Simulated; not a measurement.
Input file:

```
crystal:
  lattice:
    - [4.6660143501, 0.0, 0.0]
    - [0.0, 4.6660143501, 0.0]
    - [0.0, 0.0, 4.6660143501]
  atoms:
    - { symbol: Cs, position: [0.0, 0.0, 0.0] }
    - { symbol: I, position: [0.5, 0.5, 0.5] }
basis:
  ecutwfc: 500
kpoints:
  mp_grid: { grid: [6, 6, 6] }
hamiltonian:
  xc: r2scan
scf:
  occupations: { method: gaussian, width: 0.02 }
output:
  forces: true
  stress: true
  eigenvalues: true
  write_density: true
  write_potential: true
  elf: true
  volumetric_format: npy
relax:
  adjacent_minimum: "off"
  f_tol: 0.005
  max_steps: 50
  cell: { stress_tol: 0.05 }
```

Launched as:

```sh
dft run input.yaml --threads 1 --pin off --max-ram 2560MiB --backend cpu --events-out ev --progress --plain --runs-dir out
```

Below, planes, directions and counts refer to the conventional cell (a = 4.61 Å, b = 4.61 Å, c = 4.61 Å, α = 90.00°, β = 90.00°, γ = 90.00°).

The fields are those of the relaxed geometry.

Space group Pm-3m.

Theory: DFT r2SCAN, scalar-relativistic, plane waves, PAW.

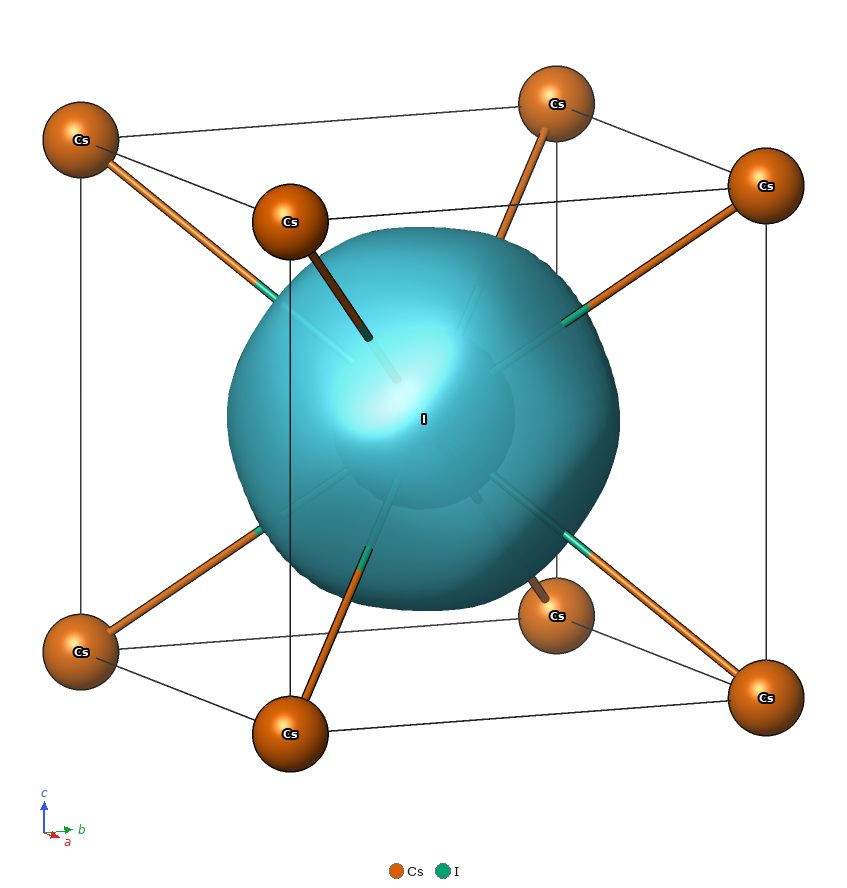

CsI. Isosurface of the electron localisation function at 0.6 (cyan), seen slightly off an axis. Only the valence region is drawn (cores and ρ < 0.01 e/Å³ removed). Sticks mark near contacts.

In a PAW calculation such maps are meaningful between the atoms, not at the nuclei.

> Where are the electrons localised?

The ELF exceeds this value in one region wrapped around I (its valence shell), counted in one cell of 2 atoms. Any copies at cell faces, edges or corners count once.

Values along some short contacts:
Cs–I (3.99 Å): the ELF peaks at about 0.80 in the valence shell of I, 1.3 Å from its nucleus, and drops to about 0.05 between the two atoms; an ionic contact with no shared pair.

Timing: the r2SCAN cell relaxation behind this (2 atoms in its input) needed 13 s of wall time on one thread of Intel Xeon 6975P-C (Granite Rapids), with a peak memory of 0.65 GiB. The host was shared with other jobs. The program was a development build.
